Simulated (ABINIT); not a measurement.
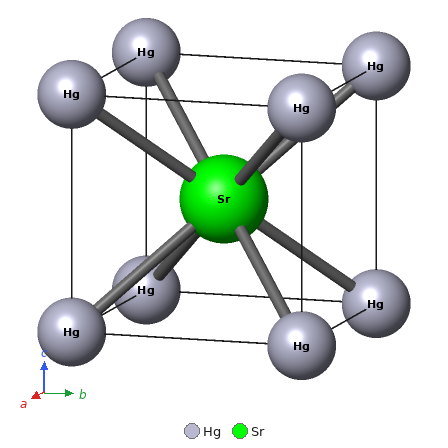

System: SrHg, space group Pm-3m (No. 221). The picture shows the conventional cell.

Structure:
```cif
data_structure
_symmetry_space_group_name_H-M 'P 1'
_symmetry_Int_Tables_number 1
_cell_length_a 3.9550
_cell_length_b 3.9550
_cell_length_c 3.9550
_cell_angle_alpha 90.000
_cell_angle_beta 90.000
_cell_angle_gamma 90.000
_cell_volume 61.86
loop_
_atom_site_label
_atom_site_type_symbol
_atom_site_fract_x
_atom_site_fract_y
_atom_site_fract_z
_atom_site_occupancy
Hg1 Hg 0.00000 0.00000 0.00000 1
Sr1 Sr 0.50000 0.50000 0.50000 1
```

Calculation (ABINIT 10.8.3): plane-wave DFT, no spin polarisation; energies at scaled volumes of the given cell, shape and fractions fixed, counted from the fit's minimum, third-order Birch-Murnaghan fit. Level: PBE.

| setting | value |
| --- | --- |
| k mesh | 7×7×7 |
| occupations | Fermi–Dirac |
| smearing width | 0.05 eV |
| potentials | JTH PAW PBE v2.0 |
| wave cutoff | 517 eV |
| program settings | ecut fine grid 1034.03 eV |

What does the calculation give for the energy and pressure against volume? The volume takes the values 29.08, 29.69, 30.31, 30.93, 31.55, 32.17, 32.79 Å³/atom.

A third-order Birch–Murnaghan fit gives V0 = 32.57 Å³/atom, B0 = 28.4 GPa and B′ = 4.7. The energy falls from 41.15 meV/atom at volume 29.08 Å³/atom to 0.12 meV/atom at 32.79 Å³/atom. The pressure falls from 4.16 GPa at volume 29.08 Å³/atom to −0.19 GPa at 32.79 Å³/atom, and changes sign near 32.57 Å³/atom.

| volume (Å³/atom) | energy (meV/atom) | pressure (GPa) |
| --- | --- | --- |
| 29.08 | 41.15 | 4.16 |
| 29.69 | 26.81 | 3.23 |
| 30.31 | 15.87 | 2.40 |
| 30.93 | 8.05 | 1.63 |
| 31.55 | 3.01 | 0.94 |
| 32.17 | 0.47 | 0.34 |
| 32.79 | 0.12 | −0.19 |

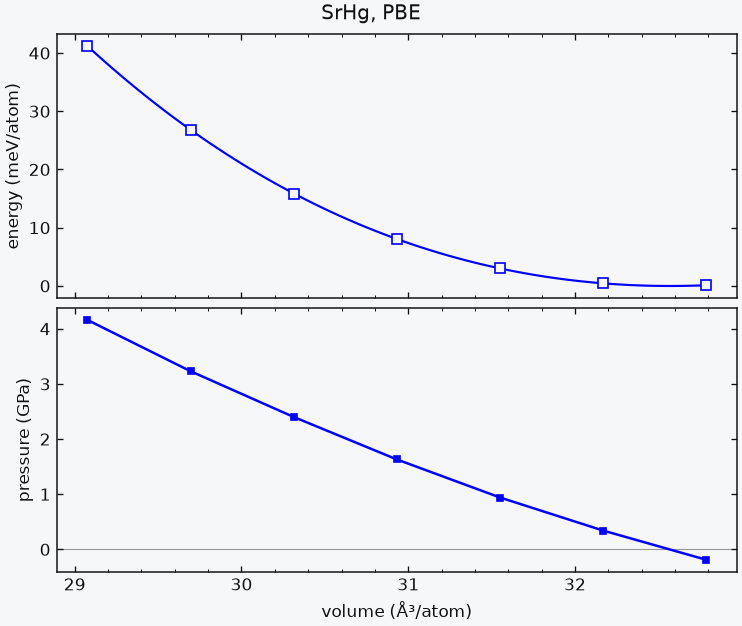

Keep in mind: pressures at fixed basis lie under the slope of the energies; spin-orbit coupling left out, heavy elements.

Time and hardware: the PBE equation of state behind this (2 atoms in its input) took 1.7 min (wall time) on one thread of Arm Neoverse V1. Launch command: `abinit run.abi > log 2>&1`. The host was shared, so the time is rough.
